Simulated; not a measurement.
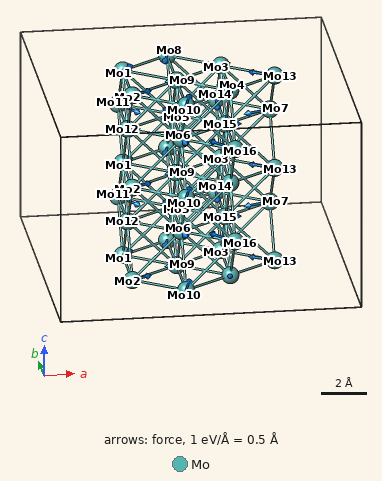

Starting geometry of a wire of composition Mo with the computed forces as blue arrows. The picture is a ball-and-stick view of the 2 repeat of the cell, with the vacuum cut short, seen from a free direction.

Case: wire along [1 1 0], 16 atoms a period.

These are results of an electronic-structure code, DFT PBE, scalar-relativistic, plane waves, PAW, not measurements. Set-up: plane-wave cutoff 420 eV; k-point mesh 1 × 1 × 12; occupations gaussian; smearing width 0.05 eV; no spin polarisation; cell relaxed at fixed a, b, alpha, beta, gamma; force threshold 0.02 eV/Å; at most 45 steps.

Q: What follows when this structure is relaxed?

A: It isn't relaxed: the largest force vector, on Mo16, is 3.24 eV/Å. The final displacements follow the starting forces only in part (cosine between the two patterns 0.72). After 10 accepted moves (14 points after the start) the energy has fallen by 4.120 eV per cell of the calculation. The largest force component goes from 2.7 to 0.013 eV/Å. The line search rejected the trial steps at points 4, 9, 12 of the run, counted from 0. At 1 point the geometry stayed and the basis and grid were re-selected for the new cell (energy shift of 2.5 meV per cell of the calculation at most each time). The atom that moves furthest relative to the layer's centre is Mo16 (0.40 Å). Along the periodic axis the drawn cell goes c 8.939 → 8.622 Å (−3.5 %). Among the contacts that change: Mo10–Mo16 3.160 → 2.691 Å, Mo8–Mo11 3.160 → 2.723 Å, Mo7–Mo14 2.737 → 2.392 Å, Mo6–Mo16 2.737 → 2.399 Å. Bond angles that change, for instance: Mo10–Mo16–Mo10 90.0° → 106.5°, Mo4–Mo16–Mo10 125.3° → 137.1°, Mo3–Mo13–Mo4 70.5° → 76.8°.

Time and hardware: the PBE cell relaxation behind this (16 atoms in its input) needed 6.1 min on 4 threads of Intel Xeon Platinum 8488C (Sapphire Rapids), with a peak memory of 3.1 GiB. Command: `dft run input.yaml --threads 4 --pin off --max-ram 11264MiB --backend cpu --events-out ev --progress --plain --runs-dir out`. The host was shared with other jobs. The program was a development build.
